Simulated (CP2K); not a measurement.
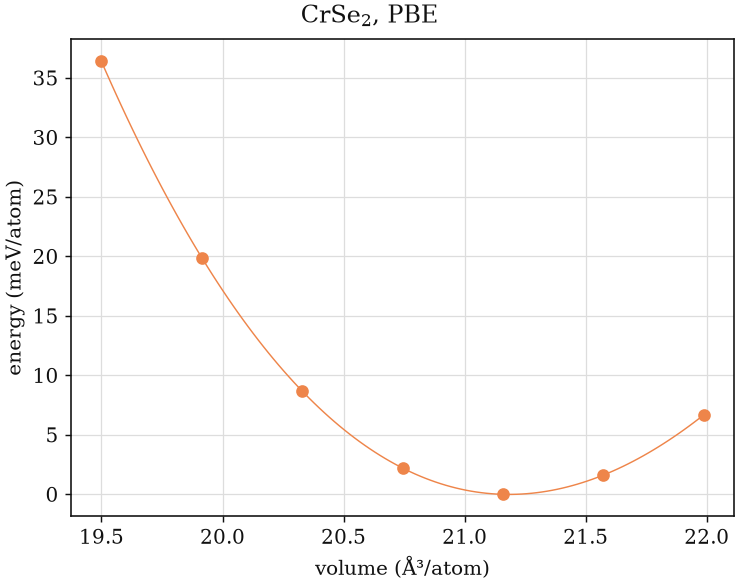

The picture above shows the energy against volume for CrSe₂, space group P-3m1 (No. 164).

Structure:
```
CELL_PARAMETERS angstrom
3.52807 0.00000 0.00000
-1.76403 3.05539 0.00000
0.00000 0.00000 5.77303
ATOMIC_POSITIONS crystal
Se 0.33333 0.66667 0.24715
Se 0.66667 0.33333 0.75285
Cr 0.00000 0.00000 0.00000
```

How it was computed, with CP2K 2026.2: DFT in Gaussian orbitals with a plane-wave density, collinear spins; energies at scaled volumes of the given cell, shape and fractions fixed, counted from the fit's minimum, third-order Birch-Murnaghan fit. Level: PBE, collinear spin.

- k mesh: 9×9×5
- occupations: Fermi–Dirac
- smearing width: 0.05 eV
- potentials: GTH PBE with UZH TZVP basis (short range sets on d metals)
- density cutoff: 6803 eV
- program settings: ngrids 4, basis sets Se TZVP-MOLOPT-PBE-GTH-q6, basis sets Cr TZVP-MOLOPT-SR-GTH-q14, cutoff ry 500 Ry, rel cutoff ry 60 Ry

From this curve and the settings, what does the calculation give for the pressure at the same points?

The pressure falls from 7.46 GPa at volume 19.50 Å³/atom to −2.56 GPa at 21.99 Å³/atom, and changes sign near 21.19 Å³/atom.

| volume (Å³/atom) | pressure (GPa) |
| --- | --- |
| 19.50 | 7.46 |
| 19.91 | 5.31 |
| 20.33 | 3.38 |
| 20.74 | 1.65 |
| 21.16 | 0.09 |
| 21.57 | −1.31 |
| 21.99 | −2.56 |

Keep in mind: shape and atomic fractions are frozen while scaling, which makes layered, chain and framework solids too stiff.

The PBE equation of state behind this (3 atoms in its input) needed 6.2 min of wall time on 2 threads of Arm Neoverse V2. The host was shared with other jobs.
